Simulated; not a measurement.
**ZrS₂: single-point calculation (part 2 of 2)**

ZrS₂ (slab, 18 atoms in the cell); DFT PBEsol, scalar-relativistic, plane waves, PAW, no spin polarisation; cutoff 420 eV, 7×3×1 k-mesh, Gaussian smearing of 0.05 eV. The structure derives from an entry of the Crystallography Open Database. It belongs to a series of runs on one base structure; here: (1 0 2) slab cut from the bulk.

Geometry of the input (Å; fractional positions):
```
3.6274  0.0000  0.0000
0.0000  8.6057  0.0000
0.0000  0.0000  27.5100
S  0.0000  0.2931  0.2726
S  0.5000  0.9735  0.3237
Zr 0.5000  0.2665  0.3372
S  0.5000  0.5596  0.3507
S  0.0000  0.2400  0.4018
Zr 0.0000  0.5330  0.4152
S  0.0000  0.8261  0.4287
S  0.5000  0.5065  0.4798
Zr 0.5000  0.7995  0.4933
S  0.5000  0.0926  0.5067
S  0.0000  0.7730  0.5578
Zr 0.0000  0.0660  0.5713
S  0.0000  0.3591  0.5848
S  0.5000  0.0395  0.6359
Zr 0.5000  0.3325  0.6493
S  0.5000  0.6256  0.6628
S  0.0000  0.3060  0.7139
Zr 0.0000  0.5990  0.7274
```

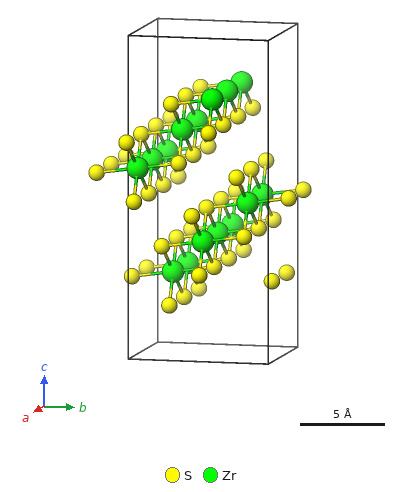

**Figure 1.** The structure (ball-and-stick view of the 2 × 1 repeat of the cell, with the vacuum cut short, seen slightly off an axis; bonded neighbours outside the cell are drawn too). An atom can appear more than once, as a periodic image.

Output, continued
```
SCF iter   1: F=—  HF=-35411.641178 eV  |F-HF|=—  |Δ(HF+E_count)|=         —  Δρ=1.40e-2  dr2=3.45e1  ethr=1.77e-3  p=0.590 e·Å  D=1.24e-1 V/Å  ΔV_dip=-3.42 eV  dr2_dipole=2.54e1  V_vac-E_F(+/−)=3.63/7.05 eV  ⟨swp⟩=8.6  Hψ=3348  notcnv=0  defer=13
efield: sawtooth ramp at fractional position 0.9800 (placed from the atoms, in the widest stretch of the axis that holds none; the zero of the levels goes with the place), width 0.0400; the density the first Hamiltonian is built on has a dipole p = 0.590 e·Å; the dipole correction subtracts the counter field D = 1.24e-1 V/Å, which shifts the + side's vacuum level by -3.42 eV against the − side's; the planar-averaged density in the ramp window peaks in size at 7.0e-6 e/Å³
preconditioner: auto → LDOS  [metal: Δε(μ)=0.041 eV  Ē_g=6.630 eV  σ=0.050 eV  W_gap=0.43  n_scr=122 (ndim 8)  ℏωp=12.4 eV  f_vac=0.483  D(μ)=12.57/eV (n_scr^D=54)  β→1.0]
SCF iter   2: F=—  HF=-35412.405763 eV  |F-HF|=—  |Δ(HF+E_count)|=   7.65e-1  Δρ=2.11e-2  dr2=4.47e1  ethr=1.77e-3  p=0.513 e·Å  D=1.08e-1 V/Å  ΔV_dip=-2.97 eV  dr2_dipole=3.14e1  V_vac-E_F(+/−)=3.52/6.49 eV  ⟨swp⟩=2.9  Hψ=1225  notcnv=0  defer=77
SCF iter   3: F=—  HF=-35411.799424 eV  |F-HF|=—  |Δ(HF+E_count)|=   6.06e-1  Δρ=1.43e-2  dr2=2.38e1  ethr=1.77e-3  p=0.516 e·Å  D=1.09e-1 V/Å  ΔV_dip=-2.99 eV  dr2_dipole=1.71e1  V_vac-E_F(+/−)=3.55/6.54 eV  ⟨swp⟩=2.0  Hψ=709  notcnv=0  defer=77
SCF iter   4: F=—  HF=-35411.300003 eV  |F-HF|=—  |Δ(HF+E_count)|=   4.99e-1  Δρ=4.94e-3  dr2=1.70e0  ethr=1.77e-3  p=0.555 e·Å  D=1.17e-1 V/Å  ΔV_dip=-3.22 eV  dr2_dipole=7.93e-1  V_vac-E_F(+/−)=3.52/6.74 eV  ⟨swp⟩=2.0  Hψ=889  notcnv=0  defer=28
SCF iter   5: F=—  HF=-35411.280812 eV  |F-HF|=—  |Δ(HF+E_count)|=   1.92e-2  Δρ=2.61e-3  dr2=2.65e-1  ethr=1.18e-3  p=0.554 e·Å  D=1.17e-1 V/Å  ΔV_dip=-3.21 eV  dr2_dipole=6.80e-2  V_vac-E_F(+/−)=3.53/6.74 eV  ⟨swp⟩=1.0  Hψ=630  notcnv=0  defer=39
SCF iter   6: F=—  HF=-35411.273344 eV  |F-HF|=—  |Δ(HF+E_count)|=   7.47e-3  Δρ=2.60e-3  dr2=3.21e-1  ethr=1.84e-4  p=0.568 e·Å  D=1.20e-1 V/Å  ΔV_dip=-3.29 eV  dr2_dipole=1.48e-1  V_vac-E_F(+/−)=3.50/6.79 eV  ⟨swp⟩=2.0  Hψ=966  notcnv=0  defer=90
SCF iter   7: F=—  HF=-35411.265159 eV  |F-HF|=—  |Δ(HF+E_count)|=   8.18e-3  Δρ=1.67e-3  dr2=3.27e-1  ethr=1.84e-4  p=0.570 e·Å  D=1.20e-1 V/Å  ΔV_dip=-3.30 eV  dr2_dipole=2.07e-1  V_vac-E_F(+/−)=3.51/6.82 eV  ⟨swp⟩=1.0  Hψ=630  notcnv=0  defer=90
SCF iter   8: F=—  HF=-35411.262114 eV  |F-HF|=—  |Δ(HF+E_count)|=   3.05e-3  Δρ=6.27e-4  dr2=3.15e-2  ethr=1.84e-4  p=0.570 e·Å  D=1.20e-1 V/Å  ΔV_dip=-3.31 eV  dr2_dipole=1.48e-2  V_vac-E_F(+/−)=3.50/6.80 eV  ⟨swp⟩=1.0  Hψ=630  notcnv=0  defer=90
SCF iter   9: F=—  HF=-35411.261300 eV  |F-HF|=—  |Δ(HF+E_count)|=   8.14e-4  Δρ=1.60e-4  dr2=1.60e-3  ethr=2.19e-5  p=0.570 e·Å  D=1.20e-1 V/Å  ΔV_dip=-3.30 eV  dr2_dipole=4.31e-4  V_vac-E_F(+/−)=3.51/6.81 eV  ⟨swp⟩=1.8  Hψ=795  notcnv=0  defer=78
SCF iter  10: F=—  HF=-35411.261225 eV  |F-HF|=—  |Δ(HF+E_count)|=   7.56e-5  Δρ=1.08e-4  dr2=1.19e-3  ethr=1.11e-6  p=0.570 e·Å  D=1.20e-1 V/Å  ΔV_dip=-3.31 eV  dr2_dipole=6.10e-4  V_vac-E_F(+/−)=3.51/6.81 eV  ⟨swp⟩=2.0  Hψ=1022  notcnv=0  defer=78
SCF iter  11: F=—  HF=-35411.261203 eV  |F-HF|=—  |Δ(HF+E_count)|=   2.17e-5  Δρ=4.13e-5  dr2=9.57e-5  ethr=8.28e-7  p=0.570 e·Å  D=1.20e-1 V/Å  ΔV_dip=-3.30 eV  dr2_dipole=1.78e-5  V_vac-E_F(+/−)=3.51/6.81 eV  ⟨swp⟩=1.0  Hψ=642  notcnv=0  defer=78
SCF iter  12: F=—  HF=-35411.260861 eV  |F-HF|=—  |Δ(HF+E_count)|=   3.42e-4  Δρ=1.51e-5  dr2=1.25e-5  ethr=6.65e-8  p=0.570 e·Å  D=1.20e-1 V/Å  ΔV_dip=-3.30 eV  dr2_dipole=2.87e-6  V_vac-E_F(+/−)=3.51/6.81 eV  ⟨swp⟩=2.0  Hψ=764  notcnv=0  defer=78
SCF iter  13: F=—  HF=-35411.260861 eV  |F-HF|=—  |Δ(HF+E_count)|=   1.22e-7  Δρ=9.75e-6  dr2=2.67e-6  ethr=8.70e-9  p=0.570 e·Å  D=1.20e-1 V/Å  ΔV_dip=-3.30 eV  dr2_dipole=1.35e-7  V_vac-E_F(+/−)=3.51/6.81 eV  ⟨swp⟩=2.0  Hψ=927  notcnv=0  defer=78
SCF iter  14: F=—  HF=-35411.260861 eV  |F-HF|=—  |Δ(HF+E_count)|=   7.33e-9  Δρ=5.66e-6  dr2=1.17e-6  ethr=1.86e-9  p=0.570 e·Å  D=1.20e-1 V/Å  ΔV_dip=-3.30 eV  dr2_dipole=7.77e-8  V_vac-E_F(+/−)=3.51/6.81 eV  ⟨swp⟩=2.0  Hψ=903  notcnv=0  defer=78
SCF iter  15: F=—  HF=-35411.260861 eV  |F-HF|=—  |Δ(HF+E_count)|=   1.56e-8  Δρ=3.39e-6  dr2=4.62e-7  ethr=8.10e-10  p=0.570 e·Å  D=1.20e-1 V/Å  ΔV_dip=-3.30 eV  dr2_dipole=8.22e-9  V_vac-E_F(+/−)=3.51/6.81 eV  ⟨swp⟩=2.0  Hψ=881  notcnv=0  defer=78
SCF iter  16: F=—  HF=-35411.260861 eV  |F-HF|=—  |Δ(HF+E_count)|=   3.99e-9  Δρ=2.12e-6  dr2=2.04e-7  ethr=3.21e-10  p=0.570 e·Å  D=1.20e-1 V/Å  ΔV_dip=-3.30 eV  dr2_dipole=2.94e-8  V_vac-E_F(+/−)=3.51/6.81 eV  ⟨swp⟩=2.1  Hψ=812  notcnv=0  defer=78
SCF iter  17: F=-35411.260861 eV  HF=-35411.260861 eV  |F-HF|=5.32e-8  |Δ(HF+E_count)|=   2.04e-9  Δρ=1.26e-6  dr2=6.00e-8  ethr=6.94e-11  p=0.570 e·Å  D=1.20e-1 V/Å  ΔV_dip=-3.30 eV  dr2_dipole=8.99e-9  V_vac-E_F(+/−)=3.51/6.81 eV  ⟨swp⟩=20.0  Hψ=5820  notcnv=0
SCF 1 converged in 17 iterations: F = -35411.260861 eV  dr2 = 6.00e-8
  greatest PAW one-centre occupation: 0.996 electrons in one spin orbital (limit 2), on the Zr atom at site 17 (counted from 0), in its partial waves of l = 0
WARN: The output density's exchange-correlation potential varies sharply where the density is thin. Do not read a vacuum level from v_tot or v_xc, or from such a field of the output density. On a cell that repeats whose density bears no net charge and no dipole along the vacuum's axis use v_es (v_loc + v_h of the components); under efield.dipole_correction with no amplitude use v_es + v_field, which holds any external_charges[].barrier, or the levels of the report's work_function block, which leave it out; under a non-zero efield.amplitude the vacuum is tilted and has no level; on a cell that repeats and bears such a dipole with no correction it is tilted too, and efield.dipole_correction with no amplitude gives each side of its ramp a level where efield: is served; in a cell that repeats whose density bears a net charge (total_charge, or a fill off its count) it is curved and has none; of a slab under crystal.periodic whose density bears no net charge use v_es, which has a level on each side, short of where the two are joined; of another it falls or rises all the way out and has none; of a slab beside external_charges read slab_vacuum_level instead, which it has where they leave it neutral. The grid or the basis barely resolves most such structure, and the values can differ between equally converged runs; as a rule a tighter scf.convergence.dr2_threshold does not remove it. Where the density itself ripples (under the LDA too) a higher basis.ecutwfc lessens it. The files hold the spikes' plane waves up to the density's cutoff. Files: v_tot_of_output_density and the like, and their columns of v_z.tsv (output.write_potential); v_xc_of_output_density and the like, and their columns of v_comp_z.tsv (output.write_potential_components). Measured: with its Gaussian average of σ = 0.25 Å subtracted twice, the exchange-correlation potential is over 0.1 eV at 852 of the grid points where the equally averaged density (valence and model cores) is under 1e-3 e/Å³, and 0.404 eV at the most among them, at an averaged density of 9.2e-4 e/Å³. The input density's (outcome.potential() and, of a run that writes arrays, v_tot and v_xc) is over 0.1 eV, so measured, at 848 points of its own thin density, 0.403 eV at the most. See output.write_potential in the manual, Limitations
SCF converged after 17 iterations
Free energy (F): -35411.260861 eV
Harris-Foulkes:  -35411.260861 eV  (|F-HF|=5.32e-8)
Internal energy: -35411.235958 eV  (E = F + TS)
E sigma→0 (E₀):  -35411.248409 eV
Entropy (-TS):   -0.024903 eV (-1.384 meV/atom)
Fermi energy:    0.831133 eV
Dipole field:    D = 0.120026 V/Å  (p = 0.569619 e·Å, saw-weighted, corrected)
Work function:   Φ+ = 3.5114 eV   Φ− = 6.8133 eV
Levels:          The Fermi level and band energies are counted from a zero that moves with the ramp; work functions are not
--- Per-component energies (eV) ---
  E_band       = -1935.200881
  E_kinetic    = 3268.265007
  E_local      = -84987.850384  (includes V_loc(G=0)·N_el)
  E_nonlocal   = 824.291862
  E_hartree    = 40847.520796
  E_xc         = -2112.001561
  E_vxc        = -2184.277109  (∫ρ·V_xc dr)
  E_paw        = -24407.131067  (= ΣΔE_a)
  E_vpaw       = -544.672062  (= ΣTr[D̂ρ^β])
  E_aug_tail   = 0.000154  (compensation charges beyond the density's cutoff)
  E_efield     = 0.034185  (sawtooth field / dipole correction)
  E_vefield    = -6.007394  (∫n·V_field dr)
  E_ewald      = 31153.897336
  E_core_change = 1.737714  (= ΣΔE_core)
  E_smearing   = -0.024903  (= −TS)
  E_closure    = 0.000000  (closes the sum)
  Σ components = -35411.260861   (vs F -35411.260861, Δ=0.00e0)
--- Forces (eV/Å), atoms counted from 1 ---
  atom   1  S      0.00000000    -0.47478174     0.81350136
  atom   2  S     -0.00000000     0.90217866    -0.09953274
  atom   3  Zr    -0.00000000    -0.83441187    -1.07470734
  atom   4  S      0.00000000     0.41376793     0.24196633
  atom   5  S      0.00000000     0.24981110     0.49289468
  atom   6  Zr    -0.00000000    -0.50735581    -0.51962577
  atom   7  S      0.00000000     0.23886876     0.17437626
  atom   8  S      0.00000000     0.16215802     0.27663034
  atom   9  Zr    -0.00000000    -0.30212169    -0.51166752
  atom  10  S      0.00000000     0.18301907     0.28855575
  atom  11  S      0.00000000     0.11567478     0.28864483
  atom  12  Zr    -0.00000000    -0.22854654    -0.59186590
  atom  13  S      0.00000000     0.21823088     0.31086059
  atom  14  S      0.00000000     0.11910653     0.41288757
  atom  15  Zr    -0.00000000    -0.18577078    -0.94245745
  atom  16  S      0.00000000     0.41423665     0.89159988
  atom  17  S      0.00000000     1.06172941     1.08747566
  atom  18  Zr    -0.00000000    -1.54572654    -1.53942791
  max |Σ_I F_I| component: 1.09e-4 eV/Å
--- Stress (GPa, compression-positive) ---
       -1.222225      -0.000000      -0.000000
       -0.000000      -0.983020      -0.180521
       -0.000000      -0.180521      -0.521707
  P = ⅓ Tr σ = -0.9090 GPa (-9.090 kbar)
--- Band table (eV; the first three rows and the last of 8) ---
  k-point 0: bands = ["-49.2815", "-48.8110", "-48.5643", "-48.3010", "-47.9936", "-47.4493", "-27.5080", "-27.3441", "-27.0938", "-26.9566", "-26.8923", "-26.8344", "-26.6883", "-26.6564", "-26.5610", "-26.4189", "-26.3947", "-26.2969", "-26.1113", "-26.0789", "-25.9939", "-25.5549", "-25.5331", "-25.4531", "-12.7052", "-12.1689", "-12.0564", "-11.7554", "-11.5641", "-11.4063", "-11.2133", "-11.0248", "-10.8570", "-10.6571", "-10.0832", "-9.9053", "-4.3601", "-4.2053", "-3.8051", "-3.6350", "-3.4642", "-3.3138", "-3.0528", "-2.9379", "-2.8604", "-2.7420", "-2.5489", "-2.4821", "-2.3833", "-2.2345", "-2.1789", "-2.1665", "-2.0503", "-1.8948", "-1.7611", "-1.4720", "-1.3616", "-1.2597", "-1.0935", "-0.9619", "-0.7195", "-0.7177", "-0.6724", "-0.3964", "-0.2819", "0.0056", "0.0387", "0.3851", "0.5815", "0.5944", "0.6736", "0.8807", "0.9456", "1.1951", "1.2030", "1.4005", "1.5997", "1.6886", "1.7366", "2.0629", "2.2755", "2.3471", "2.6870", "2.7571", "2.8494", "3.1788", "3.3259", "3.6328", "3.6983", "3.8121"]
  k-point 1: bands = ["-49.2815", "-48.8110", "-48.5643", "-48.3010", "-47.9936", "-47.4493", "-27.5080", "-27.3441", "-27.0938", "-26.9566", "-26.8923", "-26.8344", "-26.6883", "-26.6564", "-26.5610", "-26.4189", "-26.3947", "-26.2969", "-26.1113", "-26.0789", "-25.9939", "-25.5549", "-25.5331", "-25.4531", "-12.6601", "-12.1877", "-12.0337", "-11.7879", "-11.5578", "-11.4100", "-11.2442", "-10.9997", "-10.8943", "-10.6641", "-10.0925", "-9.9124", "-4.3659", "-4.0270", "-3.7029", "-3.5249", "-3.4673", "-3.1661", "-3.0359", "-2.8614", "-2.8371", "-2.6790", "-2.5585", "-2.4904", "-2.4357", "-2.2669", "-2.2603", "-2.1412", "-2.0809", "-1.8971", "-1.7749", "-1.5480", "-1.3802", "-1.3649", "-1.1143", "-1.0945", "-0.8133", "-0.7086", "-0.6742", "-0.5247", "-0.3810", "-0.1925", "0.0204", "0.3027", "0.4617", "0.5917", "0.6788", "0.8950", "0.9552", "1.1870", "1.2015", "1.4433", "1.6593", "1.6651", "1.7566", "2.0647", "2.2211", "2.3326", "2.6677", "2.7532", "3.0240", "3.1771", "3.3619", "3.6067", "3.6101", "3.7967"]
  k-point 2: bands = ["-49.2796", "-48.8088", "-48.5622", "-48.2989", "-47.9915", "-47.4471", "-27.5046", "-27.3385", "-27.1289", "-26.9484", "-26.8864", "-26.8765", "-26.6819", "-26.6513", "-26.6016", "-26.4126", "-26.3897", "-26.3372", "-26.1047", "-26.0749", "-26.0338", "-25.5480", "-25.5294", "-25.4928", "-12.5730", "-12.0834", "-11.9781", "-11.6497", "-11.5475", "-11.3156", "-11.2124", "-10.9977", "-10.8264", "-10.6519", "-10.0795", "-9.8696", "-4.1564", "-4.0413", "-3.6749", "-3.6325", "-3.4331", "-3.2877", "-3.2161", "-2.9630", "-2.8753", "-2.7556", "-2.6459", "-2.4842", "-2.3560", "-2.2817", "-2.2542", "-2.1419", "-2.0202", "-1.9125", "-1.8062", "-1.6625", "-1.5240", "-1.4356", "-1.3362", "-1.1842", "-1.1453", "-0.9294", "-0.7554", "-0.6737", "-0.5392", "-0.2833", "-0.1758", "0.0802", "0.3317", "0.5507", "0.7678", "0.8241", "1.0100", "1.0553", "1.1351", "1.7196", "1.7446", "1.9824", "2.1007", "2.2936", "2.4283", "2.5576", "2.7308", "2.8798", "2.9650", "3.2253", "3.3432", "3.4656", "3.7908", "3.8597"]
  k-point 7: bands = ["-49.2720", "-48.7999", "-48.5535", "-48.2902", "-47.9828", "-47.4385", "-27.4919", "-27.3146", "-27.2653", "-27.0380", "-26.9271", "-26.8602", "-26.7534", "-26.6667", "-26.6282", "-26.4891", "-26.3977", "-26.3657", "-26.1869", "-26.0837", "-26.0558", "-25.6481", "-25.5280", "-25.5080", "-12.0661", "-11.9292", "-11.5519", "-11.4955", "-11.2401", "-11.1963", "-10.9529", "-10.9140", "-10.6256", "-10.5366", "-9.8893", "-9.7096", "-4.3203", "-4.3075", "-3.8337", "-3.7622", "-3.5005", "-3.3732", "-3.1433", "-3.0969", "-2.9141", "-2.7769", "-2.7213", "-2.5985", "-2.5448", "-2.3971", "-2.2949", "-2.2270", "-2.1173", "-2.0406", "-1.9803", "-1.8882", "-1.7535", "-1.7135", "-1.5722", "-1.4779", "-1.4335", "-1.3086", "-1.2341", "-1.0999", "-0.9761", "-0.8920", "-0.6293", "-0.5055", "-0.1500", "-0.0685", "0.3677", "0.6201", "0.8305", "0.9500", "1.0309", "1.7201", "1.8504", "2.2129", "2.3901", "2.4226", "2.5906", "2.9403", "3.2092", "3.3066", "3.4475", "3.5284", "3.6798", "3.8941", "4.0950", "4.1670"]
```

Results in brief

- outcome: converged
- electrons treated: 144
- free energy: −35411.2609 eV
- work function, top face: 3.51 eV
- work function, bottom face: 6.81 eV
- Fermi energy: 0.831 eV
- gap on the k-point mesh: none (metallic)
- work function (upper face): 3.51 eV
- largest force (length of the vector): 2.182 eV/Å
- hardware: 2 threads of Intel Xeon (Granite Rapids), 192 GiB of memory available, shared host
- wall time: 36 s (CPU time 69 s)
- peak memory: 1.4 GiB

Remarks

Warnings of the run: the exchange-correlation potential is rough where the density is thin.
